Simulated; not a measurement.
Input

```
crystal:
  lattice:
    - [3.8320801623, 0.0, 0.0]
    - [0.0, 3.8320801623, 0.0]
    - [0.0, 0.0, 8.0034707603]
  atoms:
    - { symbol: La, position: [0.0, 0.0, 0.75] }
    - { symbol: La, position: [0.0, 0.0, 0.25] }
    - { symbol: B, position: [0.5, 0.2174650595, 0.0] }
    - { symbol: B, position: [0.2174650595, 0.5, 0.5] }
    - { symbol: B, position: [0.5, 0.7825349405, 0.0] }
    - { symbol: B, position: [0.7825349405, 0.5, 0.5] }
    - { symbol: C, position: [0.1859527127, 0.5, 0.0] }
    - { symbol: C, position: [0.5, 0.8140472873, 0.5] }
    - { symbol: C, position: [0.8140472873, 0.5, 0.0] }
    - { symbol: C, position: [0.5, 0.1859527127, 0.5] }
basis:
  ecutwfc: 500
  ecutrho_ratio: 4
kpoints:
  mp_grid: { grid: [6, 6, 4] }
hamiltonian:
  xc: r2scan
scf:
  occupations: { method: gaussian, width: 0.05 }
output:
  forces: true
  stress: true
  eigenvalues: true
  populations: true
  hubbard: { sites: [{ species: La, l: f }] }
  write_density: true
  write_potential: true
  elf: true
  volumetric_format: npy
```

Command:

```sh
dft run input.yaml --threads 4 --pin off --max-ram 8192MiB --backend cpu --events-out ev --progress --plain --runs-dir out
```

Below, planes, directions and counts refer to the conventional cell (a = 3.83 Å, b = 3.83 Å, c = 8.00 Å, α = 90.00°, β = 90.00°, γ = 90.00°).

Space group P4₂/mmc; started from the LaB2C2 prototype.

Theory: DFT r2SCAN, scalar-relativistic, plane waves, PAW.

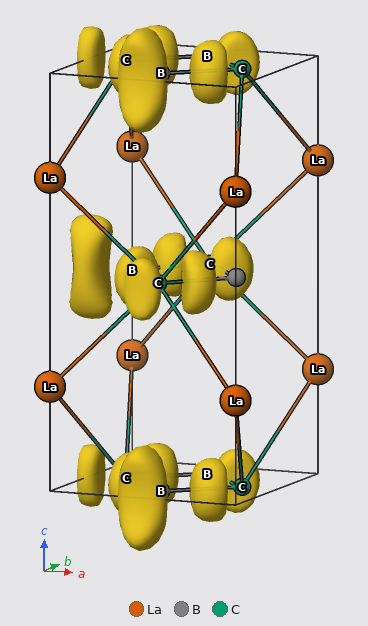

LaB2C2. Isosurface of the electron localisation function at 0.8 (yellow), seen slightly off an axis. Only the valence region is drawn (cores and ρ < 0.01 e/Å³ removed). Sticks mark near contacts.

Core electrons are frozen (PAW), and the valence fields are smoothed inside the atomic spheres.

### Describe the localisation domains.

The ELF exceeds this value in two regions between bonded B–B atoms, eight regions between bonded B–C atoms and two regions between bonded C–C atoms, counted in one cell of 10 atoms. Any copies at cell faces, edges or corners count once. Along the contacts the grid gives the following. C–C (1.43 Å): the ELF peaks at about 0.90 between the atoms. B–C (1.62 Å): the ELF peaks at about 0.90 between the atoms.

### Does the calculation make it a metal, or give it a gap?

It has no gap at the Fermi level at this level of theory.

A run of the r2SCAN single point behind this (10 atoms in its input) took 16 s (wall time) on 4 threads of AMD EPYC (Zen 3), with a peak memory of 0.79 GiB. The host was shared, so the time is rough. The program was a development build.
